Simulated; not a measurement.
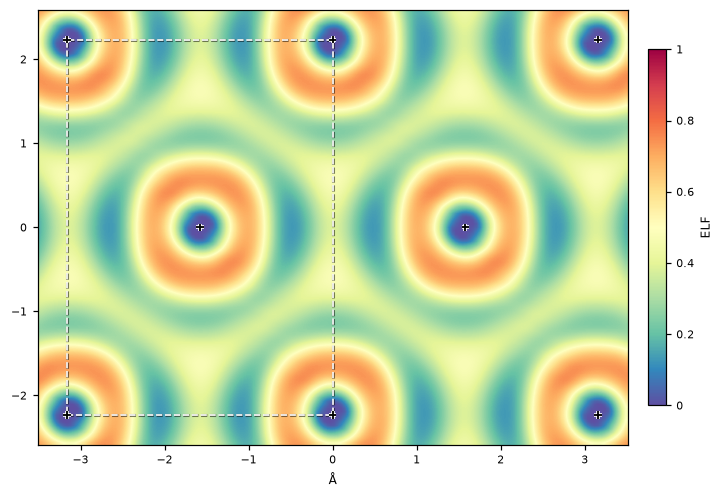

The electron localisation function on a plane through atoms (crosses mark nuclei in the plane).

The calculation used DFT PBE+D3(BJ), scalar-relativistic, plane waves, PAW.

Candidates:
A. In3As3H2 (slab), a = 8.64 Å, b = 6.11 Å, c = 21.75 Å, α = 90.00°, β = 90.00°, γ = 90.00°. Relaxed with some atoms or directions held in place (force components of up to 0.6 eV/Å remain).
B. InAs, a = 6.11 Å, b = 6.11 Å, c = 6.11 Å, α = 90.00°, β = 90.00°, γ = 90.00°. Space group F-43m.
C. W, a = 3.16 Å, b = 3.16 Å, c = 3.16 Å, α = 90.00°, β = 90.00°, γ = 90.00°. Space group Im-3m.

**Which system is this?**

Candidate C: W on the (11̄0) plane of the conventional cell, which holds W. W–W (2.74 Å): the ELF is about 0.35 at the midpoint.

Time and hardware: 3 timed runs behind this needed 1.4 s to 2.3 min of wall time each, on 4 to 8 threads of AMD EPYC 7R43 (Zen 3) or Intel Xeon 6975P-C (Granite Rapids). The hosts were shared, so the times are rough. The program was a development build.
